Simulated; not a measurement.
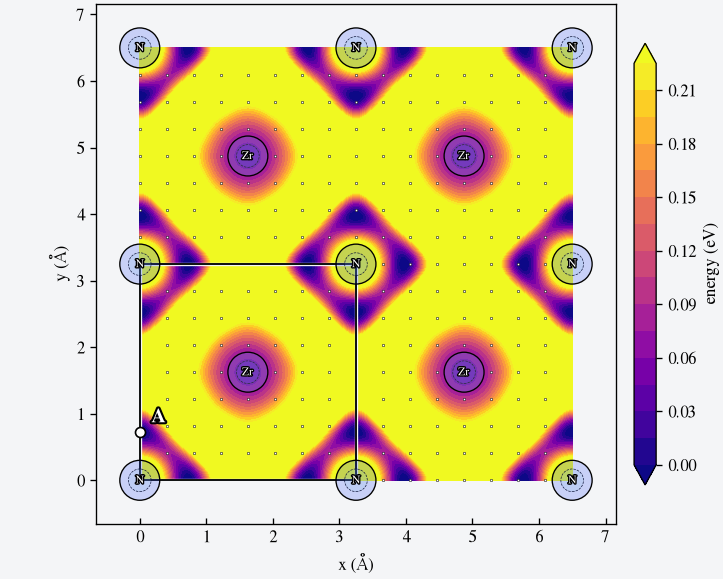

S on a ZrN(100) slab cut from the Fm-3m phase, its upper half relaxed before the scan (6 atoms of substrate and one adsorbate in a 1 × 1 cell). S is moved over the surface cell; relaxed at each place: the height of the adsorbate's atoms; substrate rigid; the origin of the map has the adsorbate above N6. Places are given modulo a cell vector. The map is drawn in real space over the plane of the surface. The scan uses an 8 × 8 grid; 15 points were computed and 49 follow by symmetry. Energies: eV, counted from the lowest grid point. With one adsorbate in each 1 × 1 cell, its nearest image is 3.2 Å away, so neighbouring adsorbates interact. Theory: DFT PBE, scalar-relativistic, plane waves, PAW. Settings: cutoff 420 eV, k-mesh 8×8×1, gaussian smearing 0.1 eV, no spin polarisation.

The picture shows filled contours, dots at the grid points, labelled circles for the atoms of the top layer and small ones for the second layer, the outline of one cell of the 2 × 2 shown, one colour for all values above the top of the scale, the point A. Between grid points the surface is interpolated.

Question: What is the easiest way out of the well at A, and how high is the barrier?

Answer: The easiest path leads from the well at about (0.00, 0.22) of the cell vectors to a well of about the same depth at about (0.22, 0.00) of the cell vectors. Its highest point lies about 0.093 eV above the bottom of the first well on the interpolated surface, at (1/8, 1/8) of the cell vectors [nearest 1 N at 1.76 Å]. This is the barrier on the constrained surface; relaxing the other coordinates would change it.

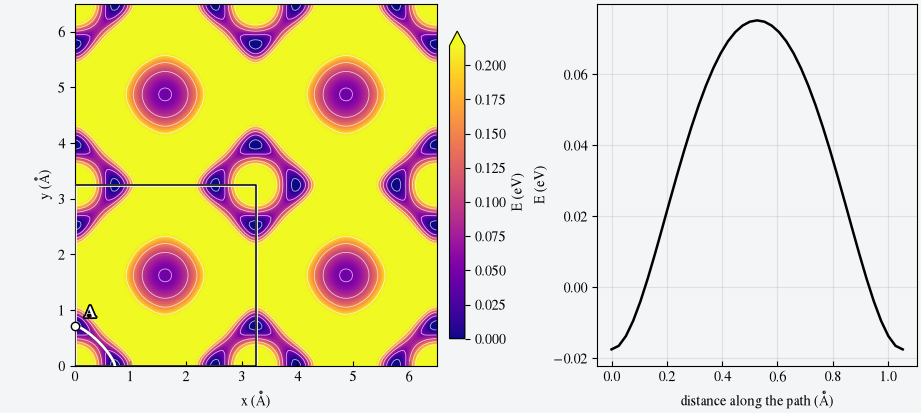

The picture shows a smooth colour map with a few white contour lines, a line along the lowest path, the outline of one cell of the 2 × 2 shown, one colour for all values above the top of the scale, the energy along the path at the right. Between grid points the surface is interpolated.

PAW datasets: the set soft_1.

The run behind this (7 atoms in its input) needed 8.7 min (wall time) on 2 threads of AMD EPYC 7R43 (Zen 3). Launch command: `dft run input.yaml --threads 2 --pin off --max-ram 6144MiB --backend cpu --events-out ev --progress --plain --runs-dir out`. The host was shared, so the time is rough. The program was a development build.
